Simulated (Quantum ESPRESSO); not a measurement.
SiO₂: single-point calculation (part 1 of 3)

System: SiO₂ (Imma, 12 atoms in the cell).
Method: Kohn-Sham DFT of a periodic cell, PBE, SSSP 1.3 efficiency PBE, no spin polarisation (Quantum ESPRESSO 7.5).

The structure derives from a Materials Project entry. The volume is scaled by 1.06.

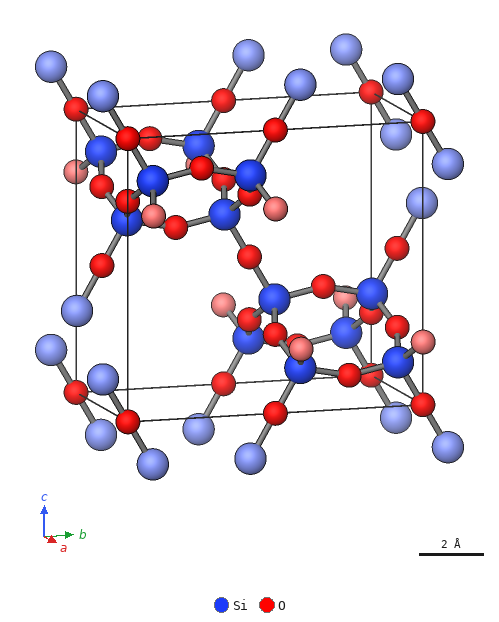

**Figure 1.** The structure (ball-and-stick view of the cell 2 times as large as that of the calculation, set on its symmetry axes, seen slightly off an axis; neighbours outside the cell are drawn fainter). Near neighbours in the crystal (not all of them lie inside the picture): Si has 4 O at 1.63 to 1.64 Å; O has 2 Si at 1.63 to 1.64 Å.

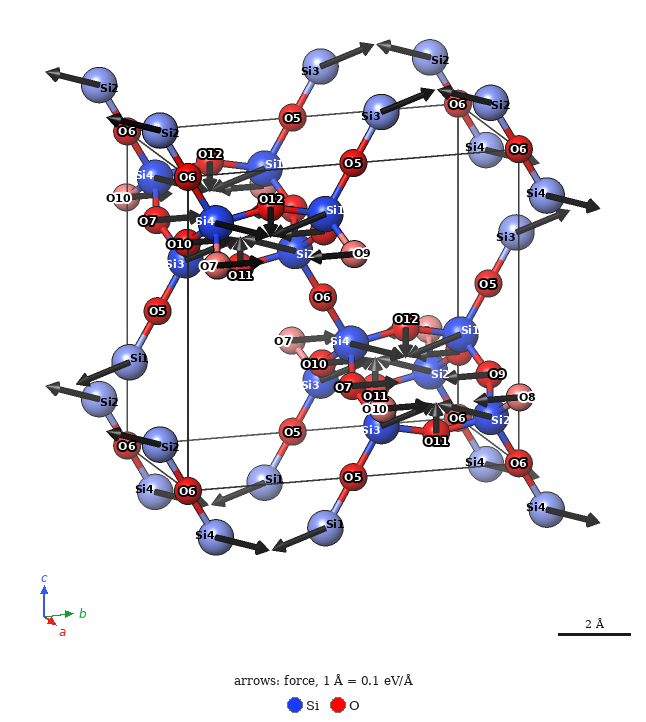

**Figure 2.** Forces on the atoms as black arrows (ball-and-stick view of the cell 2 times as large as that of the calculation, set on its symmetry axes, seen slightly off an axis; neighbours outside the cell are drawn fainter; atoms are numbered from 1 in the order of the input). The largest act on all 4 Si atoms (0.17 eV/Å); O7, O8, O9, O10 (0.14 eV/Å); O11, O12 (0.09 eV/Å). The geometry is not a stationary point of this energy.

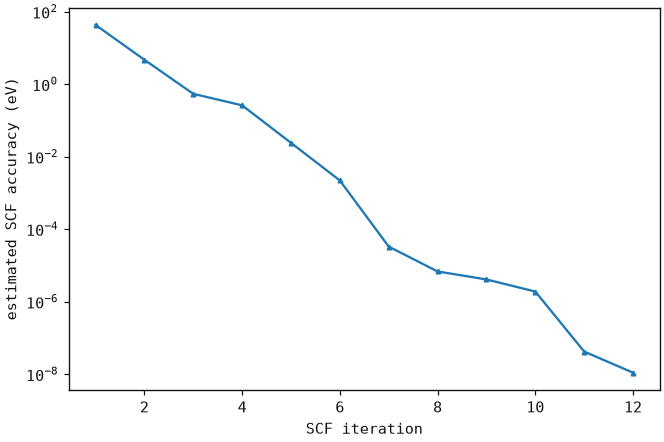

**Figure 3.** Convergence of the self-consistent field: estimated SCF accuracy against the iteration. The field takes 12 iterations in all.

These pictures come from the run below.

### Input
```
&CONTROL
  calculation = 'scf'
  prefix = 'pwscf'
  outdir = './tmp'
  pseudo_dir = './pseudo'
  tprnfor = .true.
  tstress = .true.
  disk_io = 'nowf'
/
&SYSTEM
  ibrav = 0
  nat = 12
  ntyp = 2
  ecutwfc = 55
  ecutrho = 440
  nbnd = 43
  occupations = 'smearing'
  smearing = 'fd'
  degauss = 0.00367493
/
&ELECTRONS
  conv_thr = 2.4d-09
  electron_maxstep = 120
  mixing_beta = 0.5
/
ATOMIC_SPECIES
Si    28.0850 Si.pbe-n-rrkjus_psl.1.0.0.UPF
O     15.9990 O.pbe-n-kjpaw_psl.0.1.UPF
CELL_PARAMETERS angstrom
  -2.6747874921    4.8704391232    4.5287885026
   2.6747874921   -4.8704391232    4.5287885026
   2.6747874921    4.8704391232   -4.5287885026
ATOMIC_POSITIONS crystal
Si     0.2603409800    0.8449448900    0.4153960900
Si     0.0704512000    0.1550551100    0.9153960900
Si     0.7396590200    0.1550551100    0.5846039100
Si     0.9295488000    0.8449448900    0.0846039100
O      0.5000000000    0.0000000000    0.5000000000
O      0.0000000000    0.0000000000    0.0000000000
O      0.7931754100    0.0000000000    0.2931754100
O      0.2068245900    0.5000000000    0.2068245900
O      0.2068245900    0.0000000000    0.7068245900
O      0.7931754100    0.5000000000    0.7931754100
O      0.8693111300    0.1193111300    0.7500000000
O      0.1306888700    0.8806888700    0.2500000000
K_POINTS automatic
6 6 6 0 0 0
```

Launched with:
```bash
OMP_NUM_THREADS=1 mpirun -n 2 pw.x -nk 2 -in pw.in > pw.out
```

### What the program printed
```
This program is part of the open-source Quantum ESPRESSO suite
     for quantum simulation of materials; please cite
         "P. Giannozzi et al., J. Phys.:Condens. Matter 21 395502 (2009);
         "P. Giannozzi et al., J. Phys.:Condens. Matter 29 465901 (2017);
         "P. Giannozzi et al., J. Chem. Phys. 152 154105 (2020);
          URL
     in publications or presentations arising from this work. More details at

     file O.pbe-n-kjpaw_psl.0.1.UPF: wavefunction(s)  2P renormalized
     Message from routine setup:
     using ibrav=0 with symmetry is DISCOURAGED, use correct ibrav instead

     K-points division:     npool     =       2
     Subspace diagonalization in iterative solution of the eigenvalue problem:
     a serial algorithm will be used

     G-vector sticks info
     --------------------
     sticks:   dense  smooth     PW     G-vecs:    dense   smooth      PW
     Sum        6295    3133    969               248225    87721   14939

     Using Slab Decomposition

     bravais-lattice index     =            0
     lattice parameter (alat)  =      13.5463  a.u.
     unit-cell volume          =    1592.5608 (a.u.)^3
     number of atoms/cell      =           12
     number of atomic types    =            2
     number of electrons       =        64.00
     number of Kohn-Sham states=           43
     kinetic-energy cutoff     =      55.0000  Ry
     charge density cutoff     =     440.0000  Ry
     scf convergence threshold =      2.4E-09
     mixing beta               =       0.5000
     number of iterations used =            8  plain     mixing
     Exchange-correlation= SLA  PW   PBX  PBC
                           (   1   4   3   4   0   0   0)

     celldm(1)=  13.546264  celldm(2)=   0.000000  celldm(3)=   0.000000
     celldm(4)=   0.000000  celldm(5)=   0.000000  celldm(6)=   0.000000

     crystal axes: (cart. coord. in units of alat)
               a(1) = (  -0.373137   0.679434   0.631773 )
               a(2) = (   0.373137  -0.679434   0.631773 )
               a(3) = (   0.373137   0.679434  -0.631773 )

     reciprocal axes: (cart. coord. in units 2 pi/alat)
               b(1) = ( -0.000000  0.735906  0.791423 )
               b(2) = (  1.339990 -0.000000  0.791423 )
               b(3) = (  1.339990  0.735906  0.000000 )

     PseudoPot. # 1 for Si read from file:
     Si.pbe-n-rrkjus_psl.1.0.0.UPF
     Pseudo is Ultrasoft + core correction, Zval =  4.0
     Generated using "atomic" code by A. Dal Corso  v.5.1
     Using radial grid of 1141 points,  6 beta functions with:
                l(1) =   0
                l(2) =   0
                l(3) =   1
                l(4) =   1
                l(5) =   2
                l(6) =   2
     Q(r) pseudized with 0 coefficients

     PseudoPot. # 2 for O  read from file:
     O.pbe-n-kjpaw_psl.0.1.UPF
     Pseudo is Projector augmented-wave + core cor, Zval =  6.0
     Generated using "atomic" code by A. Dal Corso  v.5.0.99 svn rev. 10869
     Shape of augmentation charge: BESSEL
     Using radial grid of 1095 points,  4 beta functions with:
                l(1) =   0
                l(2) =   0
                l(3) =   1
                l(4) =   1
     Q(r) pseudized with 0 coefficients

     atomic species   valence    mass     pseudopotential
     Si                4.00    28.08500     Si( 1.00)
     O                 6.00    15.99900     O ( 1.00)

      8 Sym. Ops., with inversion, found ( 4 have fractional translation)

   Cartesian axes

     site n.     atom                  positions (alat units)
         1        Si     tau(   1) = (   0.3731373  -0.1149656   0.4358540  )
         2        Si     tau(   2) = (   0.3731373   0.5644687  -0.4358540  )
         3        Si     tau(   3) = (   0.0000000   0.7943999   0.1959194  )
         4        Si     tau(   4) = (   0.0000000   0.1149656   1.0676275  )
         5        O      tau(   5) = (   0.0000000   0.6794343   0.0000000  )
         6        O      tau(   6) = (   0.0000000   0.0000000   0.0000000  )
         7        O      tau(   7) = (  -0.1865686   0.7381040   0.3158867  )
         8        O      tau(   8) = (   0.1865686  -0.0586697   0.3158867  )
         9        O      tau(   9) = (   0.1865686   0.6207646  -0.3158867  )
        10        O      tau(  10) = (   0.1865686   0.7381040   0.3158867  )
        11        O      tau(  11) = (  -0.0000000   1.0191514   0.1507552  )
        12        O      tau(  12) = (   0.3731373  -0.3397171   0.4810182  )

     number of k points=    46  Fermi-Dirac smearing, width (Ry)=  0.0037
                       cart. coord. in units 2pi/alat
        k(    1) = (   0.0000000   0.0000000   0.0000000), wk =   0.0092593
        k(    2) = (   0.2233316   0.1226511   0.0000000), wk =   0.0370370
        k(    3) = (   0.4466632   0.2453021   0.0000000), wk =   0.0370370
        k(    4) = (  -0.6699948  -0.3679532   0.0000000), wk =   0.0185185
        k(    5) = (   0.2233316  -0.0000000   0.1319038), wk =   0.0370370
        k(    6) = (   0.4466632   0.1226511   0.1319038), wk =   0.0740741
        k(    7) = (   0.6699948   0.2453021   0.1319038), wk =   0.0740741
        k(    8) = (  -0.4466632  -0.3679532   0.1319038), wk =   0.0740741
        k(    9) = (  -0.2233316  -0.2453021   0.1319038), wk =   0.0740741
        k(   10) = (   0.0000000  -0.1226511   0.1319038), wk =   0.0370370
        k(   11) = (   0.4466632  -0.0000000   0.2638077), wk =   0.0370370
        k(   12) = (   0.6699948   0.1226511   0.2638077), wk =   0.0740741
        k(   13) = (   0.8933263   0.2453021   0.2638077), wk =   0.0740741
        k(   14) = (  -0.2233316  -0.3679532   0.2638077), wk =   0.0740741
        k(   15) = (  -0.0000000  -0.2453021   0.2638077), wk =   0.0370370
        k(   16) = (   0.2233316  -0.1226511   0.2638077), wk =   0.0740741
        k(   17) = (  -0.6699948   0.0000000  -0.3957115), wk =   0.0185185
        k(   18) = (  -0.4466632   0.1226511  -0.3957115), wk =   0.0740741
        k(   19) = (  -0.2233316   0.2453021  -0.3957115), wk =   0.0740741
        k(   20) = (  -1.3399895  -0.3679532  -0.3957115), wk =   0.0185185
        k(   21) = (   0.4466632   0.2453021   0.2638077), wk =   0.0740741
        k(   22) = (   0.6699948   0.3679532   0.2638077), wk =   0.0370370
        k(   23) = (   0.0000000   0.0000000   0.2638077), wk =   0.0185185
        k(   24) = (   0.6699948   0.2453021   0.3957115), wk =   0.0370370
        k(   25) = (   0.8933263   0.3679532   0.3957115), wk =   0.0370370
        k(   26) = (  -0.0000000  -0.1226511   0.3957115), wk =   0.0370370
        k(   27) = (   0.2233316   0.0000000   0.3957115), wk =   0.0370370
        k(   28) = (  -1.3399895  -0.2453021  -0.2638077), wk =   0.0370370
        k(   29) = (  -1.1166579  -0.1226511  -0.2638077), wk =   0.0740741
        k(   30) = (  -0.8933263   0.0000000  -0.2638077), wk =   0.0370370
        k(   31) = (  -0.0000000   0.3679532  -0.1319038), wk =   0.0370370
        k(   32) = (  -1.1166579  -0.2453021  -0.1319038), wk =   0.0740741
        k(   33) = (  -0.8933263  -0.1226511  -0.1319038), wk =   0.0740741
        k(   34) = (  -0.6699948   0.0000000  -0.1319038), wk =   0.0370370
        k(   35) = (   0.0000000   0.2453021   0.0000000), wk =   0.0185185
        k(   36) = (   0.2233316   0.3679532   0.0000000), wk =   0.0370370
        k(   37) = (  -0.8933263  -0.2453021   0.0000000), wk =   0.0370370
        k(   38) = (  -0.6699948  -0.1226511   0.0000000), wk =   0.0370370
        k(   39) = (  -0.4466632   0.0000000   0.0000000), wk =   0.0185185
        k(   40) = (  -0.0000000  -0.0000000   0.5276153), wk =   0.0185185
        k(   41) = (  -1.3399895  -0.1226511  -0.1319038), wk =   0.0370370
        k(   42) = (  -1.1166579  -0.0000000  -0.1319038), wk =   0.0370370
        k(   43) = (  -0.0000000   0.4906042  -0.0000000), wk =   0.0185185
        k(   44) = (  -1.1166579  -0.1226511  -0.0000000), wk =   0.0370370
        k(   45) = (  -0.8933263  -0.0000000  -0.0000000), wk =   0.0185185
        k(   46) = (  -1.3399895  -0.7359064  -0.7914230), wk =   0.0092593

     Dense  grid:   248225 G-vectors     FFT dimensions: (  96,  96,  96)

     Smooth grid:    87721 G-vectors     FFT dimensions: (  64,  64,  64)

     Initial potential from superposition of free atoms

     starting charge      63.9978, renormalised to      64.0000
     Starting wfcs are   48 randomized atomic wfcs
     Checking if some PAW data can be deallocated...

     Self-consistent Calculation

     iteration #  1     ecut=    55.00 Ry     beta= 0.50
     Davidson diagonalization with overlap
     ethr =  1.00E-02,  avg # of iterations =  3.1

     total energy              =    -379.25969053 Ry
     estimated scf accuracy    <       3.17267110 Ry

     iteration #  2     ecut=    55.00 Ry     beta= 0.50
     Davidson diagonalization with overlap
     ethr =  4.96E-03,  avg # of iterations =  2.1

     total energy              =    -380.26716041 Ry
     estimated scf accuracy    <       0.34856924 Ry

     iteration #  3     ecut=    55.00 Ry     beta= 0.50
     Davidson diagonalization with overlap
     ethr =  5.45E-04,  avg # of iterations =  8.0

     total energy              =    -380.29189057 Ry
     estimated scf accuracy    <       0.03991341 Ry

     iteration #  4     ecut=    55.00 Ry     beta= 0.50
     Davidson diagonalization with overlap
     ethr =  6.24E-05,  avg # of iterations =  7.0

     total energy              =    -380.29967528 Ry
     estimated scf accuracy    <       0.01931157 Ry

     iteration #  5     ecut=    55.00 Ry     beta= 0.50
     Davidson diagonalization with overlap
     ethr =  3.02E-05,  avg # of iterations =  2.8

     total energy              =    -380.30092355 Ry
     estimated scf accuracy    <       0.00174288 Ry

     iteration #  6     ecut=    55.00 Ry     beta= 0.50
     Davidson diagonalization with overlap
     ethr =  2.72E-06,  avg # of iterations =  8.0

     total energy              =    -380.30116068 Ry
     estimated scf accuracy    <       0.00016363 Ry

     iteration #  7     ecut=    55.00 Ry     beta= 0.50
     Davidson diagonalization with overlap
     ethr =  2.56E-07,  avg # of iterations =  2.9

     total energy              =    -380.30120536 Ry
     estimated scf accuracy    <       0.00000239 Ry

     iteration #  8     ecut=    55.00 Ry     beta= 0.50
     Davidson diagonalization with overlap
     ethr =  3.74E-09,  avg # of iterations =  4.0

     total energy              =    -380.30120706 Ry
     estimated scf accuracy    <       0.00000050 Ry

     iteration #  9     ecut=    55.00 Ry     beta= 0.50
     Davidson diagonalization with overlap
     ethr =  7.80E-10,  avg # of iterations =  2.0

     total energy              =    -380.30120707 Ry
     estimated scf accuracy    <       0.00000030 Ry

     iteration # 10     ecut=    55.00 Ry     beta= 0.50
     Davidson diagonalization with overlap
     ethr =  4.73E-10,  avg # of iterations =  1.3

     total energy              =    -380.30120702 Ry
     estimated scf accuracy    <       0.00000014 Ry

     iteration # 11     ecut=    55.00 Ry     beta= 0.50
     Davidson diagonalization with overlap
     ethr =  2.14E-10,  avg # of iterations =  2.0

     total energy              =    -380.30120704 Ry
     estimated scf accuracy    <          3.1E-09 Ry

     iteration # 12     ecut=    55.00 Ry     beta= 0.50
     Davidson diagonalization with overlap
     ethr =  4.78E-12,  avg # of iterations =  3.0

     End of self-consistent calculation

          k = 0.0000 0.0000 0.0000 ( 10927 PWs)   bands (ev):

   -20.0975 -19.2502 -18.8390 -18.7220 -18.2580 -18.2038 -18.1941 -18.1738
    -9.6837  -9.2662  -8.6773  -6.5336  -6.4107  -6.3768  -6.3279  -5.8907
    -4.1425  -3.8544  -3.3330  -3.2788  -2.8744  -2.8725  -2.8329  -2.8280
    -2.2758  -2.2348  -2.1934  -2.0050  -1.8859  -1.5492  -1.2676  -0.8910
     4.3414   7.0598   7.4389   7.5407   8.0353   8.0684   8.2632   8.6489
     8.8542   9.0416   9.2937

          k = 0.2233 0.1227 0.0000 ( 10936 PWs)   bands (ev):

   -20.0356 -19.2084 -18.9914 -18.7124 -18.2539 -18.2030 -18.1915 -18.1740
    -9.6755  -8.9815  -8.7488  -6.5406  -6.4895  -6.4038  -6.3063  -5.8808
    -4.1281  -3.9026  -3.4430  -3.2220  -2.9797  -2.8579  -2.8488  -2.7342
    -2.3713  -2.2641  -2.2317  -1.9767  -1.8058  -1.7147  -1.2094  -1.0390
     4.6567   7.2199   7.5080   7.5767   8.0852   8.2960   8.3459   8.6606
     8.7805   9.1166   9.1181

          k = 0.4467 0.2453 0.0000 ( 10967 PWs)   bands (ev):

   -19.8581 -19.2790 -19.0935 -18.7900 -18.2439 -18.2185 -18.1768 -18.1738
    -9.5206  -8.9529  -8.3545  -6.9614  -6.4071  -6.4048  -6.2278  -5.9220
    -4.1123  -4.0218  -3.4965  -3.2580  -3.1149  -2.9206  -2.7781  -2.5741
    -2.4728  -2.3644  -2.2236  -2.0916  -2.0404  -1.5056  -1.3654  -1.1643
     5.4743   7.4847   7.5295   7.6735   7.8078   8.0677   8.7386   8.8506
     9.0893   9.1876   9.3253

          k =-0.6700-0.3680 0.0000 ( 10972 PWs)   bands (ev):

   -19.5906 -19.5906 -18.9369 -18.9369 -18.2322 -18.2322 -18.1728 -18.1728
    -9.2417  -9.2417  -7.6145  -7.6145  -6.3895  -6.3895  -6.0624  -6.0624
    -4.1022  -4.1022  -3.4274  -3.4274  -3.0035  -3.0035  -2.6338  -2.6338
    -2.5111  -2.5111  -2.2198  -2.2198  -1.7912  -1.7912  -1.2470  -1.2470
     6.5429   6.5429   7.7253   7.7253   7.8706   7.8706   8.7792   8.7794
     9.1410   9.1410   9.7021

          k = 0.2233-0.0000 0.1319 ( 10938 PWs)   bands (ev):

   -20.0324 -19.2617 -18.8361 -18.8196 -18.2528 -18.2013 -18.1925 -18.1743
    -9.4822  -9.3652  -8.5474  -6.5795  -6.4208  -6.4023  -6.3395  -5.8912
    -4.1331  -3.8996  -3.4085  -3.2607  -3.0378  -2.8389  -2.8134  -2.7325
    -2.2986  -2.2743  -2.2228  -2.0470  -1.7987  -1.6957  -1.2231  -1.0468
     4.6667   7.2531   7.5349   7.5425   8.1281   8.2026   8.2583   8.6023
     8.9003   9.0416   9.1934

          k = 0.4467 0.1227 0.1319 ( 10968 PWs)   bands (ev):

   -19.8834 -19.2317 -19.0227 -18.8840 -18.2493 -18.2147 -18.1781 -18.1725
    -9.3218  -9.1188  -8.4491  -6.8652  -6.4571  -6.3581  -6.2843  -5.9004
    -4.1302  -3.9982  -3.4944  -3.3014  -3.1688  -2.8079  -2.7647  -2.6264
    -2.4252  -2.3206  -2.1992  -2.1305  -1.9521  -1.6518  -1.3897  -1.1336
     5.3544   7.3934   7.6099   7.6622   8.1413   8.2108   8.4695   8.8284
     8.9416   9.1258   9.3174

          k = 0.6700 0.2453 0.1319 ( 10977 PWs)   bands (ev):

   -19.6546 -19.5046 -19.0453 -18.8500 -18.2395 -18.2250 -18.1744 -18.1712
    -9.4271  -9.0147  -7.8212  -7.4330  -6.4420  -6.3340  -6.1326  -6.0113
    -4.1341  -4.0741  -3.4335  -3.4299  -3.1138  -2.8744  -2.6788  -2.6356
    -2.5422  -2.4558  -2.2556  -2.1809  -1.7798  -1.7549  -1.3660  -1.1552
     6.3491   6.8335   7.3521   7.5493   8.0356   8.2095   8.6401   8.6560
     9.1335   9.2659   9.6156

          k =-0.4467-0.3680 0.1319 ( 10962 PWs)   bands (ev):

   -19.7895 -19.4092 -19.1308 -18.6889 -18.2340 -18.2239 -18.1757 -18.1754
    -9.7226  -8.8663  -8.0659  -7.1413  -6.4498  -6.3507  -6.1575  -5.9899
    -4.0871  -4.0628  -3.4620  -3.2581  -3.1010  -3.0384  -2.7472  -2.5580
    -2.5403  -2.4421  -2.2572  -2.0964  -1.9344  -1.4502  -1.2709  -1.2046
     5.7986   7.0207   7.4020   7.6133   7.8184   8.0762   8.6920   8.8017
     9.0107   9.2274   9.4233

          k =-0.2233-0.2453 0.1319 ( 10950 PWs)   bands (ev):

   -19.9858 -19.3402 -19.0241 -18.5976 -18.2424 -18.2053 -18.1894 -18.1764
    -9.8905  -9.0263  -8.3700  -6.6822  -6.4972  -6.3559  -6.2612  -5.9301
    -4.1025  -3.9193  -3.4441  -3.1813  -3.0332  -2.9917  -2.8218  -2.7051
    -2.4954  -2.3333  -2.2444  -2.0073  -1.6788  -1.5408  -1.2032  -1.0515
     4.9250   6.8705   7.4379   7.5354   7.9843   8.2237   8.5701   8.6546
     8.8082   9.1136   9.2504

          k = 0.0000-0.1227 0.1319 ( 10936 PWs)   bands (ev):
```

Time and hardware: the PBE single point behind this (12 atoms in its input) took 5.7 min of wall time on 2 MPI ranks of Arm Neoverse V1. The host was shared with other jobs, which can slow a run.
